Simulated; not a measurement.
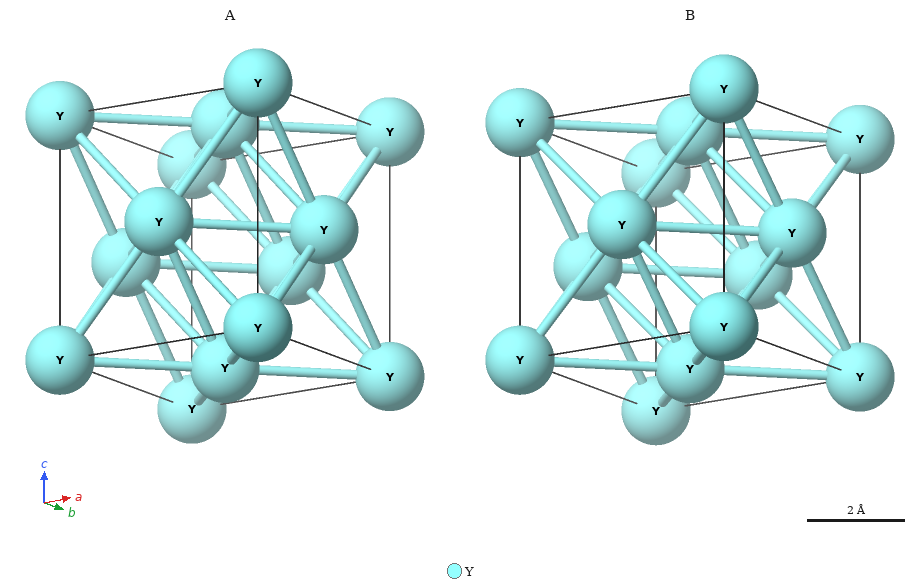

Two geometries of a crystal of Y (set up in Fm-3m): one is the relaxed structure, the other was perturbed away from it. Style: ball-and-stick. Shown: the conventional cell (2 times the calculation's cell), from a free direction. Lengths and directions refer to the drawn axes.

Theory: DFT PBE, scalar-relativistic, plane waves, PAW. (plane-wave cutoff 420 eV; k-point mesh 14 × 14 × 10; occupations gaussian; smearing width 0.1 eV; no spin polarisation)

Q: Which is the distorted one, and what does the distortion cost?

A: Structure A is the perturbed one. Biaxial strain in the a–b plane, −3.0 %, is applied. The c axis and the atoms are relaxed. The volume changes by −3.1 %, with a = b 5.063 → 4.911 Å (−3.0 %), c 5.063 → 5.213 Å (+3.0 %). The atoms keep their places relative to the cell (all moves are under 0.005 Å). Among the bonded contacts that change: Y–Y 3.580 → 3.473 to 3.581 Å. The space group (tolerance 0.01 Å) goes from Fm-3m (No. 225) to I4/mmm (No. 139). The energy rises by 10.8 meV per atom. The pressure goes from 0.0 to 1.3 GPa. The principal stresses (compression positive) are 0.0 GPa along c and 1.9 GPa across it.

Wall time of the runs with 2 atoms in the input, where recorded: PBE single point, 13 s; PBE cell relaxation, 64 s. They ran on one thread (processor not recorded). Launch command: `dft run input.yaml --threads 1 --pin off --max-ram 1331MiB --backend cpu --events-out ev --progress --plain --runs-dir out`. Each time covers all that its run computed. The program was a development build.
